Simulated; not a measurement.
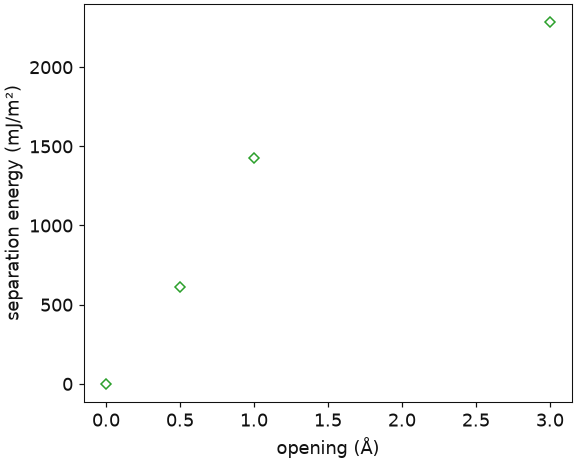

The plot gives the computed separation energy against opening for Al₂Cu, space group P4/mmm (No. 123).

Starting cell:
```yaml
crystal:
  lattice:
    - [0.00000, -4.08803, 0.00000]
    - [0.00000, 0.00000, -2.85133]
    - [12.26408, 0.00000, 0.00000]
  atoms:
    - { symbol: Al, position: [0.00000, 0.50000, 0.08332] }
    - { symbol: Al, position: [0.00000, 0.50000, 0.41665] }
    - { symbol: Al, position: [0.00000, 0.50000, 0.74998] }
    - { symbol: Al, position: [0.50000, 0.50000, 0.91665] }
    - { symbol: Al, position: [0.50000, 0.50000, 0.24998] }
    - { symbol: Al, position: [0.50000, 0.50000, 0.58332] }
    - { symbol: Cu, position: [0.00000, 0.00000, 0.24998] }
    - { symbol: Cu, position: [0.00000, 0.00000, 0.58332] }
    - { symbol: Cu, position: [0.00000, 0.00000, 0.91665] }
```

Computed with an electronic-structure code: rigid opening of a crystal across a plane by lengthening cell vector c along the normal, one cut a cell, unrelaxed, by plane-wave density functional theory with PAW datasets, free energies less that of the undisturbed cell; scalar-relativistic. Level: r2SCAN, no spin polarisation.

- wave cutoff: 500 eV
- k mesh: 11×16×4
- occupations: Gaussian
- smearing width: 0.15 eV
- k shift: (0, 0, 0) (mesh steps)
- start: relaxed
- height of the cut: 0 (fraction of cell vector c)

From this curve and the settings, what does the calculation give for the traction at the same points?

The traction goes from −0.26 GPa at opening 0.0 Å to 0.84 GPa at 3.0 Å, not monotonically, with a high of 18.07 GPa at 0.5 Å.

| opening (Å) | traction (GPa) |
| --- | --- |
| 0.0 | −0.26 |
| 0.5 | 18.07 |
| 1.0 | 13.09 |
| 3.0 | 0.84 |

Timing: 4 of the runs behind this (r2SCAN single point; inputs of 9 atoms) took 2.7 to 3.6 min of wall time each, on 2 threads of Intel Xeon at 2.5 GHz (Skylake/Cascade Lake). Launch command: `dft run input.yaml --threads 2 --pin off --max-ram 5120MiB --backend cpu --events-out ev --progress --plain --runs-dir out`. The hosts were shared with other jobs. The program was a development build.
